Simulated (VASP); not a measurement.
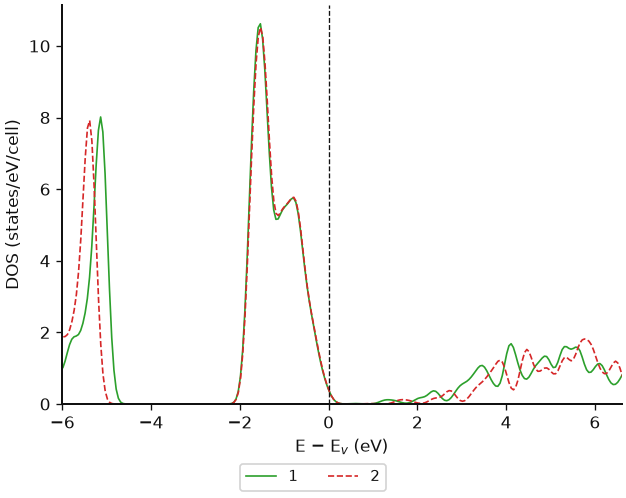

Total densities of states of CuCl, space group F-43m, 2 atoms in the cell, by two methods on the same cell. The curves are built from the levels of the k mesh with Gaussians 0.3 eV wide, which also blur the band edges. Each is counted from its own valence-band top.

> Which curve is which? The methods: r2SCAN (VASP), PBE (VASP).

1 is PBE (VASP); 2 is r2SCAN (VASP). PBE (VASP) gives a gap of 0.60 eV and r2SCAN (VASP) gives a gap of 0.95 eV.

Settings. PBE (VASP): DFT, PBE, plane waves, PAW, 8×8×8 k mesh, 520 eV cutoff (VASP 6.6.1). r2SCAN (VASP): DFT, r2SCAN, plane waves, PAW, 8×8×8 k mesh, 520 eV cutoff (VASP 6.6.1).

Time and hardware: of two timed runs behind this (inputs of 2 atoms), the shorter needed 38 s of wall time and the longer 2.4 min, on one MPI rank of Intel Xeon Platinum 8488C. The hosts were shared with other jobs, which can slow a run.
